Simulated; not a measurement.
System: RbLaSiC₄N₈.

```cif
data_structure
_symmetry_space_group_name_H-M 'P 1'
_symmetry_Int_Tables_number 1
_cell_length_a 8.5163
_cell_length_b 8.5163
_cell_length_c 6.8651
_cell_angle_alpha 90.000
_cell_angle_beta 90.000
_cell_angle_gamma 90.000
_cell_volume 497.91
loop_
_atom_site_label
_atom_site_type_symbol
_atom_site_fract_x
_atom_site_fract_y
_atom_site_fract_z
_atom_site_occupancy
Rb1 Rb 0.00000 0.00000 0.50000 1
Rb2 Rb 0.50000 0.50000 0.00000 1
La1 La 0.00000 0.50000 0.75000 1
La2 La 0.50000 0.00000 0.25000 1
Si1 Si 0.00000 0.50000 0.25000 1
Si2 Si 0.50000 0.00000 0.75000 1
C1 C 0.27579 0.18953 0.86802 1
C2 C 0.77579 0.68953 0.36802 1
C3 C 0.31047 0.77579 0.63198 1
C4 C 0.81047 0.27579 0.13198 1
C5 C 0.18953 0.72421 0.13198 1
C6 C 0.68953 0.22421 0.63198 1
C7 C 0.72421 0.81047 0.86802 1
C8 C 0.22421 0.31047 0.36802 1
N1 N 0.25535 0.84352 0.16617 1
N2 N 0.75535 0.34352 0.66617 1
N3 N 0.37787 0.90426 0.59114 1
N4 N 0.87787 0.40426 0.09114 1
N5 N 0.59574 0.87787 0.90886 1
N6 N 0.09574 0.37787 0.40886 1
N7 N 0.40426 0.12213 0.90886 1
N8 N 0.90426 0.62213 0.40886 1
N9 N 0.84352 0.74465 0.83383 1
N10 N 0.34352 0.24465 0.33383 1
N11 N 0.15648 0.25535 0.83383 1
N12 N 0.65648 0.75535 0.33383 1
N13 N 0.12213 0.59574 0.09114 1
N14 N 0.62213 0.09574 0.59114 1
N15 N 0.24465 0.65648 0.66617 1
N16 N 0.74465 0.15648 0.16617 1
```

Space group I-4; a cell that goes back to a database of computed crystals (as listed there, or changed since), not necessarily the ambient phase; started from the database structure prototype, which need not be the ambient phase; not relaxed (largest force 0.6 eV/Å).

Level of theory: DFT, HSE06, plane waves, PAW.

### Predict the valence pseudo-density and electron localisation function between the atoms.

La–N (2.54 Å): ρ is about 0.36 e/Å³ halfway; the ELF peaks at about 0.90 in the valence shell of N, 0.7 Å from its nucleus, and drops to about 0.15 between the two atoms: a closed-shell, largely ionic contact.

### Does the calculation make it a metal, or give it a gap?

It is gapped, with a Kohn–Sham gap of 5.6 eV at the computed k-points, an upper bound to the gap of this method.

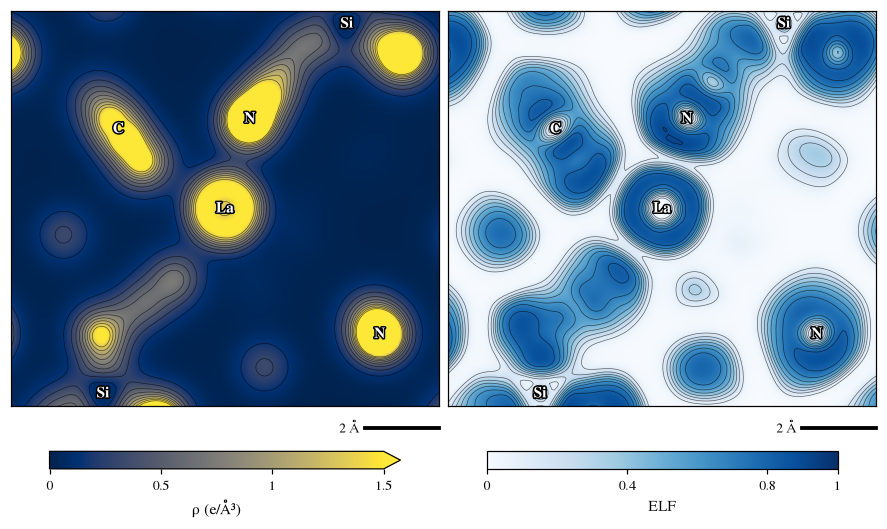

Computed valence pseudo-density and electron localisation function on the (111) plane of the conventional cell, in this order. Atoms just off the plane (C, 0.4 Å away and N, 0.3 Å away) can leave unmarked features too.

Core electrons are frozen (PAW), and the valence fields are smoothed inside the atomic spheres.

Time and hardware: the HSE06 single point behind this (15 atoms in its input) took 3.4 min (wall time) on one NVIDIA H100 GPU, with 2 threads of AMD EPYC 7R13 (Zen 3). The host was shared, and the program was a development build.
